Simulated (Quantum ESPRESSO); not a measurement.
**Run report: TaN, single-point calculation (part 2 of 2)**

TaN (P6/mmm, 6 atoms in the cell); Kohn-Sham DFT of a periodic cell, PBE, SSSP 1.3 efficiency PBE, no spin polarisation (Quantum ESPRESSO 7.5); cutoff 816.34 eV, 6×6×9 k-mesh, fermi-dirac of 0.05 eV. The structure derives from an entry of the Crystallography Open Database. The volume is scaled by 1.04.

Geometry of the input (Å; fractional positions):
```
5.2532  0.0000  0.0000
-2.6266  4.5494  0.0000
0.0000  0.0000  2.9463
Ta 0.0000  0.0000  0.0000
Ta 0.3333  0.6667  0.5000
Ta 0.6667  0.3333  0.5000
N  0.5000  0.0000  0.0000
N  0.5000  0.5000  0.0000
N  -0.0000  0.5000  0.0000
```

What the program printed, continued
```
   -50.5635 -50.5291 -50.1883 -17.3478 -17.3216 -17.1925 -17.0552 -16.9837
   -16.9665 -16.7312 -16.7222 -16.1944   1.7046   3.2043   3.3275  10.5158
    11.4138  11.7853  12.4155  12.6166  12.7067  14.1722  14.5238  15.8097
    16.7047  18.1816  18.3536  18.6605  19.0768  19.5550  21.0260  21.2451
    21.5133  21.9320  22.0224  22.3903  23.5385

          k = 0.0000 0.1925 0.5943 (  3720 PWs)   bands (ev):

   -50.5503 -50.5161 -50.1778 -17.4595 -17.3029 -17.2985 -17.2709 -16.9428
   -16.9197 -16.7226 -16.7198 -16.3822   2.5190   2.9823   3.0075  10.8680
    11.4704  11.4879  11.8278  12.4605  12.6145  14.2872  14.5307  16.1180
    17.0410  17.0731  18.2498  19.2819  19.9608  20.3678  21.2915  21.4365
    21.8079  21.9488  22.0677  22.5027  23.5985

          k = 0.0000 0.1925 0.7924 (  3752 PWs)   bands (ev):

   -50.5417 -50.5077 -50.1708 -17.6271 -17.4558 -17.2657 -17.2413 -16.9155
   -16.8859 -16.7216 -16.7185 -16.5010   2.8016   2.8214   3.1309  10.2046
    11.1306  11.1904  12.2807  12.4419  13.0083  14.9322  15.0723  15.9320
    15.9595  16.3057  19.3503  19.7238  20.3260  20.9183  20.9741  21.3248
    22.2489  22.2620  22.8281  23.0919  23.2185

          k = 0.0000 0.3849 0.0000 (  3717 PWs)   bands (ev):

   -50.5736 -50.5509 -50.2015 -17.4360 -17.3333 -17.0600 -16.9775 -16.8255
   -16.7708 -16.7585 -16.7411 -15.9563   1.2186   2.8084   3.7601  10.0995
    10.7835  12.2698  12.7666  13.2018  13.2849  13.9479  14.7128  15.0960
    15.9223  17.3569  18.3676  19.2949  20.1953  20.3320  20.8635  21.4547
    21.4621  21.6180  22.1049  22.2318  22.3278

          k = 0.0000 0.3849 0.1981 (  3724 PWs)   bands (ev):

   -50.5690 -50.5464 -50.1978 -17.4177 -17.3177 -17.0492 -16.9654 -16.9309
   -16.8513 -16.7560 -16.7379 -16.0243   1.4365   2.8525   3.6452  10.2390
    10.9225  12.0799  12.8649  13.0734  13.3560  13.6368  14.1202  15.4236
    15.9301  17.8804  18.4677  19.5597  19.6559  20.4313  20.7394  21.3170
    21.5207  21.5850  22.2424  22.3669  22.5555

          k = 0.0000 0.3849 0.3962 (  3731 PWs)   bands (ev):

   -50.5575 -50.5350 -50.1884 -17.3704 -17.2788 -17.1776 -17.0779 -17.0166
   -16.9343 -16.7386 -16.7308 -16.1928   1.9982   2.9166   3.3548  10.4889
    11.3579  11.9028  12.3773  12.7333  12.9546  13.4658  14.2905  15.0631
    16.9162  18.2821  18.2874  18.8361  19.7075  20.8372  20.9347  21.0584
    21.5737  21.7920  22.3076  22.6446  23.0771

          k = 0.0000 0.3849 0.5943 (  3734 PWs)   bands (ev):

   -50.5444 -50.5220 -50.1778 -17.4407 -17.3306 -17.3151 -17.2279 -16.9845
   -16.8976 -16.7249 -16.7217 -16.3779   2.6562   2.9253   3.0276  10.6361
    11.2392  11.7856  12.2175  12.3752  12.7679  13.6743  14.4636  15.3282
    16.9381  17.0938  18.2523  19.4375  20.5513  20.6849  21.2948  21.4390
    21.8836  22.0022  22.3458  22.9208  23.6778

          k = 0.0000 0.3849 0.7924 (  3729 PWs)   bands (ev):

   -50.5358 -50.5136 -50.1708 -17.6058 -17.4859 -17.2779 -17.1999 -16.9639
   -16.8723 -16.7227 -16.7112 -16.4943   2.8166   2.8521   3.1563  10.4117
    11.2714  11.5313  11.9447  12.3752  12.8838  14.2946  14.8042  15.5998
    15.9307  16.3559  18.3515  19.9336  20.2659  21.3462  21.5301  22.0392
    22.3863  22.4159  22.4371  23.8430  23.8935

          k = 0.0000-0.5774 0.0000 (  3722 PWs)   bands (ev):

   -50.5687 -50.5557 -50.2016 -17.4489 -17.2856 -17.1125 -16.9570 -16.8109
   -16.7728 -16.7683 -16.7480 -15.9567   1.5835   2.3581   3.7777  10.3349
    10.9626  12.6022  12.7056  12.7481  13.1612  13.4621  14.2962  15.5229
    15.9434  17.1364  18.1474  20.1103  20.5621  20.5682  20.9499  21.1349
    21.3205  21.6838  22.3333  22.4552  22.8578

          k = 0.0000-0.5774 0.1981 (  3734 PWs)   bands (ev):

   -50.5642 -50.5512 -50.1979 -17.4299 -17.2720 -17.1008 -16.9461 -16.9167
   -16.8662 -16.7516 -16.7444 -16.0245   1.7774   2.4538   3.6618  10.3167
    11.2174  12.1982  12.5784  13.1317  13.2989  13.3938  13.6055  15.4526
    16.0346  17.8545  18.4192  19.7861  19.9349  20.5599  21.2273  21.2460
    21.4746  21.6795  21.9831  22.3795  22.6421

          k = 0.0000-0.5774 0.3962 (  3746 PWs)   bands (ev):

   -50.5527 -50.5398 -50.1885 -17.3807 -17.2388 -17.1709 -17.0951 -17.0529
   -16.9184 -16.7360 -16.7338 -16.1924   2.2659   2.6528   3.3686  10.3189
    11.9454  11.9483  11.9871  12.8171  13.0904  13.1140  13.9570  14.9724
    16.9398  18.2505  18.4152  19.0301  19.7958  20.5519  21.2325  21.4358
    21.6168  21.8482  21.8658  22.9033  23.5205

          k = 0.0000-0.5774 0.5943 (  3730 PWs)   bands (ev):

   -50.5397 -50.5268 -50.1778 -17.4250 -17.3507 -17.3228 -17.1967 -17.0183
   -16.8867 -16.7277 -16.7171 -16.3766   2.8016   2.8200   3.0376  10.5575
    11.0988  12.0981  12.1959  12.6930  12.9196  12.9972  14.2853  15.1465
    16.8838  17.2365  18.0463  19.6203  20.5307  20.6034  21.4487  21.7524
    21.9582  21.9906  22.1387  23.7051  23.8689

          k = 0.0000-0.5774 0.7924 (  3734 PWs)   bands (ev):

   -50.5311 -50.5183 -50.1708 -17.5878 -17.5085 -17.2837 -17.1741 -16.9919
   -16.8658 -16.7233 -16.7068 -16.4926   2.8241   2.8547   3.1826  10.6482
    11.1465  11.7695  11.9623  12.3245  12.6892  13.9648  14.4365  15.4825
    15.9832  16.8378  17.7121  19.9303  20.0362  21.5707  22.0653  22.1053
    22.1742  22.4914  22.9480  24.2707  24.3956

          k = 0.1667 0.2887 0.0000 (  3720 PWs)   bands (ev):

   -50.5753 -50.5491 -50.2015 -17.4234 -17.3542 -17.0495 -16.9856 -16.8308
   -16.7685 -16.7533 -16.7365 -15.9561   1.0929   2.9927   3.7381   9.8792
    10.9057  12.1367  12.7818  13.1086  13.5017  14.2378  14.8812  15.0629
    15.8569  17.4301  18.3314  19.4007  20.0124  20.0720  20.6297  20.8172
    21.6155  22.0035  22.1472  22.1578  22.1720

          k = 0.1667 0.2887 0.1981 (  3711 PWs)   bands (ev):

   -50.5708 -50.5446 -50.1978 -17.4064 -17.3371 -17.0382 -16.9730 -16.9357
   -16.8457 -16.7563 -16.7329 -16.0242   1.3194   3.0135   3.6229  10.1086
    10.9571  12.0741  12.7048  13.0977  13.5554  13.6252  14.5880  15.2660
    15.9324  17.8766  18.3887  19.6436  19.7766  20.0772  20.3945  21.0915
    21.4014  21.9122  22.2098  22.2725  22.4552

          k = 0.1667 0.2887 0.3962 (  3717 PWs)   bands (ev):

   -50.5593 -50.5333 -50.1884 -17.3631 -17.2936 -17.1816 -17.0715 -17.0075
   -16.9402 -16.7400 -16.7265 -16.1932   1.9081   3.0196   3.3322  10.6950
    11.0058  12.0639  12.2767  12.7545  12.9214  13.6364  14.5140  14.9966
    16.9499  18.0937  18.2461  19.2376  19.3749  20.5327  20.8416  21.3979
    21.4945  21.6494  22.2911  22.4853  23.1380

          k = 0.1667 0.2887 0.5943 (  3739 PWs)   bands (ev):

   -50.5462 -50.5203 -50.1778 -17.4461 -17.3235 -17.3122 -17.2375 -16.9751
   -16.9011 -16.7242 -16.7218 -16.3788   2.6155   2.9579   3.0101  10.7307
    11.2606  11.6619  12.0846  12.4345  12.7399  13.9009  14.4893  15.4164
    16.9947  17.0286  18.2713  19.6653  20.1405  20.9404  21.1791  21.2966
    21.8391  22.0427  22.4438  22.5918  23.6364

          k = 0.1667 0.2887 0.7924 (  3747 PWs)   bands (ev):

   -50.5376 -50.5118 -50.1708 -17.6119 -17.4777 -17.2793 -17.2052 -16.9548
   -16.8736 -16.7211 -16.7144 -16.4957   2.7815   2.8864   3.1388  10.3433
    11.2983  11.4135  12.0015  12.3848  12.9366  14.3319  15.0462  15.6941
    15.9450  16.1928  18.5278  20.1124  20.7247  20.8830  21.1986  21.9203
    22.1670  22.4294  22.5605  23.5371  23.7132

          k = 0.1667 0.4811 0.0000 (  3734 PWs)   bands (ev):

   -50.5687 -50.5556 -50.2016 -17.4366 -17.2952 -17.1246 -16.9542 -16.8111
   -16.7727 -16.7645 -16.7450 -15.9568   1.5506   2.4208   3.7423  10.4699
    10.8521  12.5097  12.5723  12.7622  13.3534  13.4430  14.2965  15.5523
    15.8953  17.3479  18.1775  19.7655  20.5106  20.8114  21.1013  21.2509
    21.3392  21.6287  21.9154  22.1792  22.6727

          k = 0.1667 0.4811 0.1981 (  3729 PWs)   bands (ev):

   -50.5642 -50.5511 -50.1979 -17.4195 -17.2793 -17.1126 -16.9433 -16.9153
   -16.8678 -16.7503 -16.7395 -16.0245   1.7440   2.5190   3.6244  10.4949
    10.9861  12.3322  12.4381  12.9229  13.3413  13.4731  13.8420  15.3132
    16.1118  17.9113  18.3803  19.8005  20.0738  20.7131  20.9314  21.2121
    21.3637  21.5619  22.1565  22.2792  22.7039

          k = 0.1667 0.4811 0.3962 (  3735 PWs)   bands (ev):

   -50.5527 -50.5398 -50.1885 -17.3760 -17.2403 -17.1679 -17.0959 -17.0661
   -16.9151 -16.7345 -16.7307 -16.1925   2.2298   2.7260   3.3269  10.5580
    11.2068  11.8421  12.5002  12.9746  13.1183  13.2242  14.0116  14.6252
    17.0182  18.0982  18.3209  19.5040  19.9685  20.6256  20.7769  21.4090
    21.5138  21.6405  22.2016  22.9070  23.2157

          k = 0.1667 0.4811 0.5943 (  3739 PWs)   bands (ev):

   -50.5397 -50.5268 -50.1778 -17.4222 -17.3550 -17.3258 -17.1839 -17.0327
   -16.8827 -16.7239 -16.7185 -16.3770   2.7618   2.8911   3.0042  10.7009
    11.0569  11.7216  12.3904  12.6140  12.8691  13.3580  14.2701  14.9058
    16.9865  17.1797  17.9168  19.9916  20.6259  20.8417  21.3532  21.6775
    21.7201  21.8736  22.2976  23.5151  23.7984

          k = 0.1667 0.4811 0.7924 (  3724 PWs)   bands (ev):

   -50.5311 -50.5183 -50.1708 -17.5849 -17.5118 -17.2939 -17.1529 -17.0072
   -16.8611 -16.7200 -16.7095 -16.4932   2.7528   2.9556   3.1519  10.6448
    11.3095  11.7257  11.9312  12.3004  12.7072  13.5166  14.8494  15.3683
    16.1063  16.7483  17.5525  20.4367  20.5080  21.3732  21.6575  22.0081
    22.1423  22.4778  22.7479  24.2216  24.4140

          k = 0.3333 0.5774 0.0000 (  3744 PWs)   bands (ev):

   -50.5622 -50.5622 -50.2016 -17.4303 -17.2232 -17.2232 -16.9430 -16.7918
   -16.7918 -16.7506 -16.7506 -15.9570   1.9819   1.9819   3.7127  10.4637
    11.6416  11.6416  12.7674  12.8574  12.8574  13.8228  13.8228  15.8495
    15.8802  17.6899  17.6899  20.7030  20.7453  20.7453  20.7656  21.1014
    21.3436  21.3436  21.9332  21.9332  22.7076

          k = 0.3333 0.5774 0.1981 (  3708 PWs)   bands (ev):

   -50.5576 -50.5576 -50.1979 -17.4149 -17.2079 -17.2079 -16.9323 -16.8918
   -16.8918 -16.7407 -16.7407 -16.0247   2.1353   2.1353   3.5916  10.5458
    11.5653  11.5653  12.8434  12.8434  12.8690  13.7094  13.7094  15.2227
    16.2713  18.0893  18.0893  20.3639  20.3639  20.4137  20.7744  21.2106
    21.2106  22.0084  22.0084  22.0626  22.7612

          k = 0.3333 0.5774 0.3962 (  3732 PWs)   bands (ev):

   -50.5462 -50.5462 -50.1885 -17.3761 -17.1826 -17.1826 -17.1110 -17.1110
   -16.9052 -16.7292 -16.7292 -16.1926   2.5004   2.5004   3.2852  10.8242
    11.2160  11.2160  12.9712  12.9712  13.1349  13.7035  13.7035  14.0295
    17.0724  18.1762  18.1762  20.1176  20.1176  20.3896  20.6270  21.4920
    21.4920  21.8463  21.8463  23.1306  23.2928

          k = 0.3333 0.5774 0.5943 (  3732 PWs)   bands (ev):

   -50.5332 -50.5332 -50.1778 -17.3902 -17.3902 -17.3327 -17.1099 -17.1099
   -16.8742 -16.7189 -16.7189 -16.3771   2.8696   2.8696   2.9401  10.9598
    10.9598  11.3491  12.6426  12.6426  13.0387  13.2626  14.3437  14.3437
    17.1893  17.3700  17.3700  20.7124  20.7124  21.0103  21.3725  21.6056
    21.6056  21.9749  21.9749  23.6408  23.8024

          k = 0.3333 0.5774 0.7924 (  3717 PWs)   bands (ev):

   -50.5247 -50.5247 -50.1708 -17.5498 -17.5498 -17.3053 -17.0780 -17.0780
   -16.8538 -16.7133 -16.7133 -16.4936   2.7180   3.0796   3.0796  11.0308
    11.0308  12.0609  12.1251  12.1251  12.5022  12.9073  15.0819  15.0819
    16.6392  16.6392  17.0306  21.1949  21.1949  21.3159  21.3982  21.3982
    22.3268  22.3268  22.6119  24.5943  24.7684

     the Fermi energy is    18.6732 ev

!    total energy              =    -486.54394377 Ry
     estimated scf accuracy    <          9.9E-12 Ry
     smearing contrib. (-TS)   =      -0.00041708 Ry
     internal energy E=F+TS    =    -486.54352669 Ry

     The total energy is F=E-TS. E is the sum of the following terms:
     one-electron contribution =     -44.07734980 Ry
     hartree contribution      =      53.79001295 Ry
     xc contribution           =    -143.24253051 Ry
     ewald contribution        =    -353.01365932 Ry

     convergence has been achieved in  12 iterations

     negative rho (up, down):  3.016E-01 0.000E+00

     Forces acting on atoms (cartesian axes, Ry/au):

     atom    1 type  1   force =     0.00000000    0.00000000    0.00000000
     atom    2 type  1   force =    -0.00000000   -0.00000000    0.00000000
     atom    3 type  1   force =     0.00000000   -0.00000000    0.00000000
     atom    4 type  2   force =     0.00000000   -0.00000000    0.00000000
     atom    5 type  2   force =     0.00000000    0.00000000   -0.00000000
     atom    6 type  2   force =     0.00000000    0.00000000   -0.00000000

     Total force =     0.000000     Total SCF correction =     0.000000

     Computing stress (Cartesian axis) and pressure

     negative rho (up, down):  3.016E-01 0.000E+00
          total   stress  (Ry/bohr**3)                   (kbar)     P=      -23.94
  -0.00010654   0.00000000  -0.00000000          -15.67        0.00       -0.00
   0.00000000  -0.00010654  -0.00000000            0.00      -15.67       -0.00
  -0.00000000  -0.00000000  -0.00027510           -0.00       -0.00      -40.47

=------------------------------------------------------------------------------=
   JOB DONE.
=------------------------------------------------------------------------------=
```

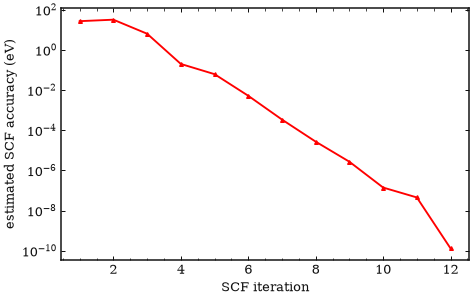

Convergence of the self-consistent field: estimated SCF accuracy against the iteration. The field takes 12 iterations in all.

Key numbers

| quantity | value |
| --- | --- |
| outcome | converged |
| space group (tolerance 0.01 Å) | P6/mmm (191) |
| electrons treated | 54 |
| free energy | −6619.7676 eV |
| Fermi energy | 18.673 eV |
| gap on the k-point mesh | none (metallic) |
| pressure | −2.39 GPa |
| largest force (length of the vector) | under 0.001 eV/Å |
| hardware | 2 threads of Arm Neoverse V2, 24 GiB of memory available, shared host |
| wall time | 58 s (CPU time 1.9 min) |
| peak memory | 0.76 GiB |

Notes

Notes on the run: negative rho. Spin–orbit coupling is left out, which matters for Ta.
